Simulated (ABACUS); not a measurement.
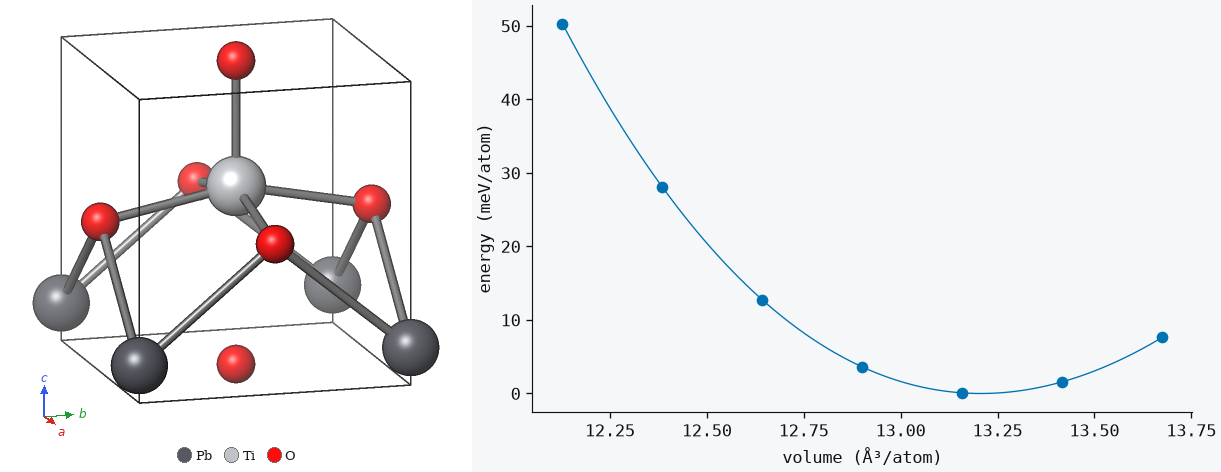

The plot gives the computed energy against volume for TiPbO₃, space group P4mm (No. 99). The conventional cell is drawn beside the plot.

The given structure:
```cif
data_structure
_symmetry_space_group_name_H-M 'P 1'
_symmetry_Int_Tables_number 1
_cell_length_a 3.8796
_cell_length_b 3.8796
_cell_length_c 4.2859
_cell_angle_alpha 90.000
_cell_angle_beta 90.000
_cell_angle_gamma 90.000
_cell_volume 64.51
loop_
_atom_site_label
_atom_site_type_symbol
_atom_site_fract_x
_atom_site_fract_y
_atom_site_fract_z
_atom_site_occupancy
Pb1 Pb 0.00000 0.00000 0.12359 1
Ti1 Ti 0.50000 0.50000 0.58251 1
O1 O 0.50000 0.50000 0.99578 1
O2 O 0.50000 0.00000 0.49416 1
O3 O 0.00000 0.50000 0.49416 1
```

How it was computed, with ABACUS 3.10.1: DFT in plane waves or numerical atomic orbitals with pseudopotentials, no spin polarisation; energies at scaled volumes of the given cell, shape and fractions fixed, counted from the fit's minimum, third-order Birch-Murnaghan fit. Level: PBE.

- k mesh: 7×7×6
- occupations: Fermi–Dirac
- smearing width: 0.05 eV
- potentials: PseudoDojo NC SR 0.4.1 PBE standard
- wave cutoff: 1361 eV
- density cutoff: 5442 eV
- program settings: basis TZDP

From this curve and the settings, what does the calculation give for the pressure at the same points?

The pressure falls from 16.13 GPa at volume 12.13 Å³/atom to −5.08 GPa at 13.68 Å³/atom, and changes sign near 13.21 Å³/atom.

```json
{"volume (Å³/atom)": "12.13", "pressure (GPa)": "16.13"}
{"volume (Å³/atom)": "12.39", "pressure (GPa)": "11.60"}
{"volume (Å³/atom)": "12.64", "pressure (GPa)": "7.52"}
{"volume (Å³/atom)": "12.90", "pressure (GPa)": "3.85"}
{"volume (Å³/atom)": "13.16", "pressure (GPa)": "0.57"}
{"volume (Å³/atom)": "13.42", "pressure (GPa)": "-2.40"}
{"volume (Å³/atom)": "13.68", "pressure (GPa)": "-5.08"}
```

Note: home made orbitals; spin-orbit coupling left out, heavy elements; the atomic fractions, and in a volume scan the shape, are frozen while scaling, which makes layered, chain and framework solids too stiff.

Cost: 8 timed runs behind this (PBE equation of state; inputs of 5 atoms) took 34 s to 4.3 min of wall time each (median 38 s), on 4 MPI ranks of AMD EPYC 7R43 (Zen 3). Launch command: `OMP_NUM_THREADS=1 mpirun -np 4 abacus > log`. The hosts were shared with other jobs, which can slow a run.
